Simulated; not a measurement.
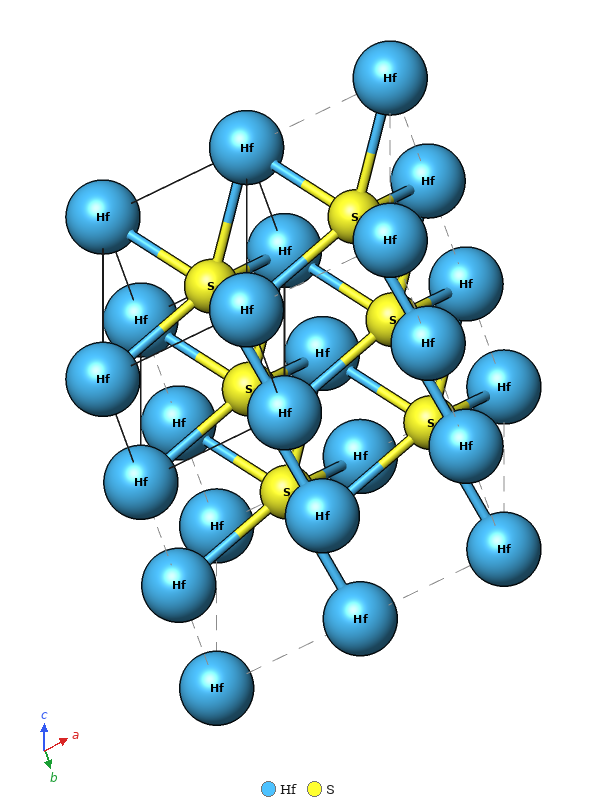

The structure above is drawn in ball-and-stick style and viewed from a general direction. A 2×3×1 array of cells is drawn; the conventional unit cell has the solid edges. Cell: a = 3.425 Å, b = 3.425 Å, c = 3.471 Å, α = 90.00°, β = 90.00°, γ = 120.00°.

Describe this structure.

The stoichiometry is HfS. Space group: P-6m2 (No. 187). Lattice: primitive hexagonal. Type of structure: tungsten carbide (WC) type. In the cell are 1 Hf, 1 S, which makes 1 formula unit. The Hf atoms are each bonded to six S in a trigonal prismatic arrangement at about 2.6 Å. The coordination shell of S holds six Hf in a trigonal prismatic arrangement at about 2.6 Å. Not all metal-metal contacts are counted. The bonds build a three-dimensional framework.

The model was built from a structure listed in the Materials Project. It was relaxed with DFT PBE, scalar-relativistic, plane waves, PAW under a constraint or pressure on the cell, so some stress remains.

Cost: the run behind this (2 atoms in its input) took 57 s of wall time on one thread (processor not recorded). The program was a development build.
